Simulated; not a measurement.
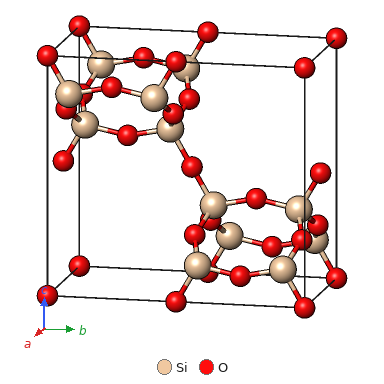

System: SiO₂, space group Imma (No. 74). The picture shows the conventional cell.

Input of the run:
```
crystal:
  lattice:
    - [-2.6319089795, 4.7886296563, 4.4592606728]
    - [2.6319089795, -4.7886296563, 4.4592606728]
    - [2.6319089795, 4.7886296563, -4.4592606728]
  atoms:
    - { symbol: Si, position: [0.9291426831, 0.8446581875, 0.0844844956] }
    - { symbol: Si, position: [0.7398263081, 0.1553418125, 0.5844844956] }
    - { symbol: Si, position: [0.0708573169, 0.1553418125, 0.9155155044] }
    - { symbol: Si, position: [0.2601736919, 0.8446581875, 0.4155155044] }
    - { symbol: O, position: [0.1309865434, 0.8809865434, 0.25] }
    - { symbol: O, position: [0.8690134566, 0.1190134566, 0.75] }
    - { symbol: O, position: [0.791761886, 0.5, 0.791761886] }
    - { symbol: O, position: [0.208238114, 0.0, 0.708238114] }
    - { symbol: O, position: [0.208238114, 0.5, 0.208238114] }
    - { symbol: O, position: [0.791761886, 0.0, 0.291761886] }
    - { symbol: O, position: [0.0, 0.0, 0.0] }
    - { symbol: O, position: [0.5, 0.0, 0.5] }
basis:
  ecutwfc: 420
kpoints:
  mp_grid: { grid: [6, 6, 6] }
hamiltonian:
  xc: pbesol
scf:
  occupations: { method: fixed }
output:
  eigenvalues: true
phonons:
  method: dfpt
  dielectric: true
  rigid_motions: translations
```

Launched with:
```bash
dft run input.yaml --threads 4 --pin off --max-ram 12288MiB --backend cpu --events-out ev --progress --plain --runs-dir out
```

Computed with an electronic-structure code: harmonic phonon frequencies at the zone centre with atoms at rest in the given cell, without the long-range term of polar modes, the three translations left out, imaginary frequencies are negative; plane waves with PAW datasets, Γ-centred k mesh. Level: PBEsol, no spin polarisation.

```json
{"setting": "wave cutoff", "value": "420 eV"}
{"setting": "k mesh", "value": "6×6×6"}
{"setting": "occupations", "value": "fixed"}
{"setting": "pressure", "value": "0 GPa"}
{"setting": "phonon method", "value": "linear response"}
```

Predict the zone-centre optical phonon frequencies (the three acoustic modes are left out).

One mode is imaginary, the softest at 62.2i cm⁻¹, so the structure is dynamically unstable. The highest mode lies at 1231.8 cm⁻¹ (without the field of polar modes).

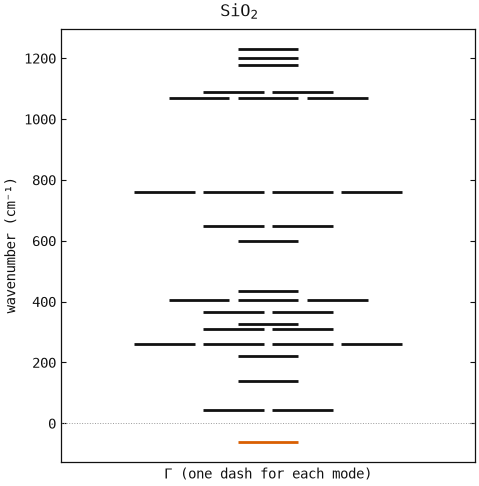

Imaginary frequencies are drawn as negative.

Cost: the PBEsol phonon run behind this took 11 min of wall time on 4 threads of Arm Neoverse V2, with a peak memory of 4.2 GiB. The host was shared, and the program was a development build.
